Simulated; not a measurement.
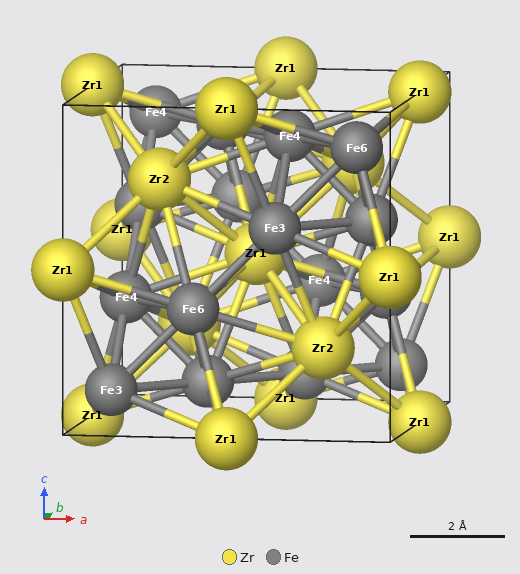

This is a crystal of ZrFe2 (set up in Fd-3m). A ball-and-stick model of the conventional cell (4 times the calculation's cell), seen slightly off an axis. Lengths and directions refer to the drawn axes.

These are results of DFT r2SCAN, scalar-relativistic, plane waves, PAW, not measurements. Set-up: plane-wave cutoff 500 eV; k-point mesh 10 × 10 × 10; occupations gaussian; smearing width 0.1 eV; collinear spin.

Now this is done to it. All lengths are scaled by +2.0 % (volume +6.0 %), the atoms keeping their fractional coordinates. No relaxation follows.

The input:
```yaml
crystal:
  lattice:
    - [0.0, 3.6183667034, 3.6183667034]
    - [3.6183667034, 0.0, 3.6183667034]
    - [3.6183667034, 3.6183667034, 0.0]
  atoms:
    - { symbol: Zr, position: [0.5, 0.5, 0.5], spin: -0.8 }
    - { symbol: Zr, position: [0.75, 0.75, 0.75], spin: -0.8 }
    - { symbol: Fe, position: [0.125, 0.125, 0.125], spin: 2.76 }
    - { symbol: Fe, position: [0.625, 0.125, 0.125], spin: 2.76 }
    - { symbol: Fe, position: [0.125, 0.125, 0.625], spin: 2.76 }
    - { symbol: Fe, position: [0.125, 0.625, 0.125], spin: 2.76 }
basis:
  ecutwfc: 500
kpoints:
  mp_grid: { grid: [10, 10, 10] }
hamiltonian:
  xc: r2scan
scf:
  occupations: { method: gaussian, width: 0.1 }
output:
  forces: true
  stress: true
  eigenvalues: true
  populations: true
magnetization:
  spin_polarized: true
```

Run as
```bash
dft run input.yaml --threads 1 --pin off --max-ram 2560MiB --backend cpu --events-out ev --progress --plain --runs-dir out
```

**What is the effect?**

Some distances before and after: Zr–Zr 3.073 → 3.134 Å, Fe–Zr 2.942 → 3.000 Å, Fe–Fe 2.509 → 2.559 Å. The space group stays Fd-3m (No. 227). The energy rises by 20.2 meV per atom. Pressure: 0.0 GPa before, −6.8 GPa after. All forces vanish by symmetry. The absolute magnetisation per cell goes from 13.03 to 13.86 μB (net moment 7.09 and 7.48 μB).

The changed structure in the same view:

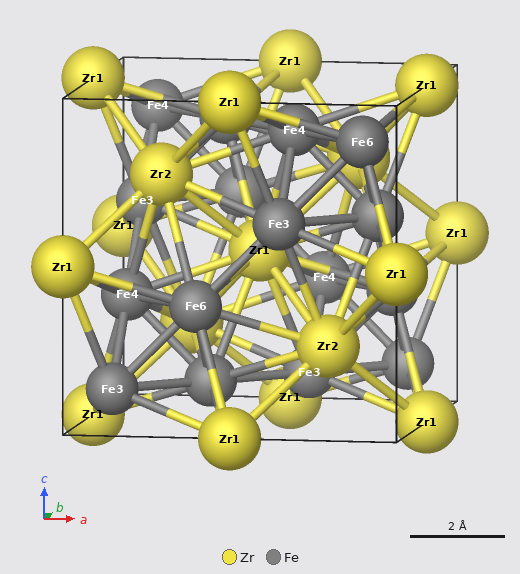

Time and hardware: of two timed runs behind this (inputs of 6 atoms), the shorter took 4.7 min of wall time and the longer 6.7 min, on one thread of Intel Xeon at 2.5 GHz (Skylake/Cascade Lake). For example: r2SCAN single point, 4.7 min. The hosts were shared, so the times are rough. The program was a development build.
